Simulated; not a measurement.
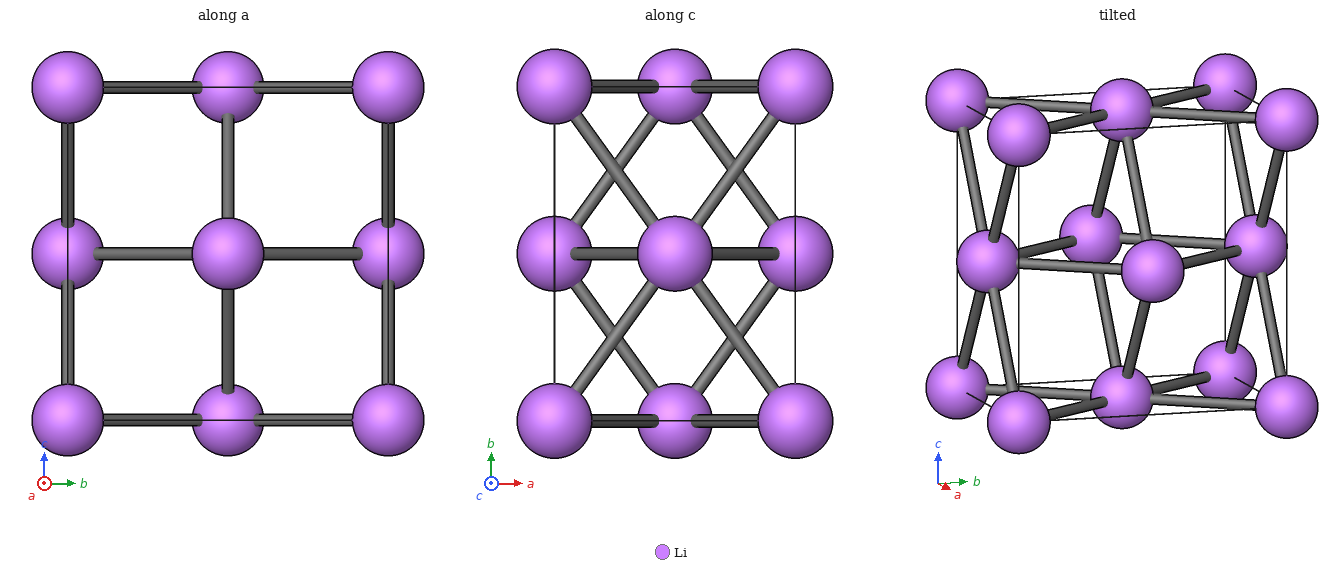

This ball-and-stick model is shown along the a axis, along the c axis and slightly off an axis. Lines trace the edges of the conventional unit cell.

The cell is given by a = 3.50 Å, b = 4.86 Å, c = 5.04 Å, α = 90.00°, β = 90.00°, γ = 90.00°.

Treated as bonds: Li–Li up to 3.12 Å (cut-off distances).

Q: How many atoms does the cell contain?

A: 4 (lithium), counting shared atoms by their share.

Q: State the lattice type.

A: Face-centred orthorhombic.

Q: State the space group and its number.

A: Fmmm (No. 69), with Li on 4a.

The structure was taken from a measured structure from the Crystallography Open Database. The cell was then strained or its atoms displaced on purpose. The program was used for an electronic-structure calculation on it.

Cost: the PBE single point behind this took 9.1 s of wall time on one thread of virtual AMD Turin (Zen 5), with a peak memory of 0.49 GiB. The host was shared with other jobs. The program was a development build.
